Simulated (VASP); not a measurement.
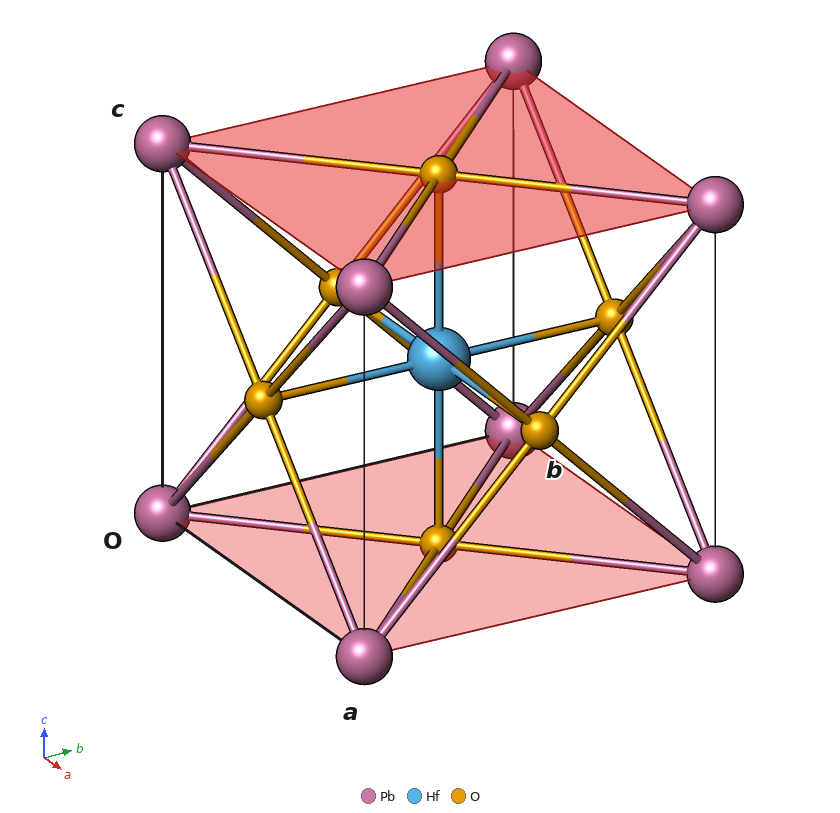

Every member of one family of equally spaced planes, hx + ky + lz = a whole number, that cuts the unit cell is shaded (one member passes through the origin O). Crystal: HfPbO₃, a cell listed in the Materials Project, as set up for an electronic-structure calculation. Geometry calculated from the standardised cell; symmetry tolerance 0.002 Å.

a = 4.155 Å, b = 4.155 Å, c = 4.155 Å, α = 90.00°, β = 90.00°, γ = 90.00°.

**What are the Miller indices?**

(0 0 1); the opposite sign names the same planes. The member next to the origin meets the axes a never, b never, c at 1.

**What is the spacing?**

d = 4.155 Å.

**Which atoms of the cell lie in these planes (within 0.03 Å)?**

The Pb atom, 1 of the 3 O.

**The space group is No. 221, Pm-3m. How many reflections hkl are equivalent to this one (itself included), and does it occur?**

6 reflections are equivalent in the Laue class m-3m. The space group allows the reflection.

Cost: the PBEsol single point behind this (5 atoms in its input) took 18 s on 2 MPI ranks of Intel Xeon Platinum 8259CL (Skylake/Cascade Lake). Launch command: `mpirun -np 2 vasp_std > vasp.out`. The host was shared with other jobs, which can slow a run.
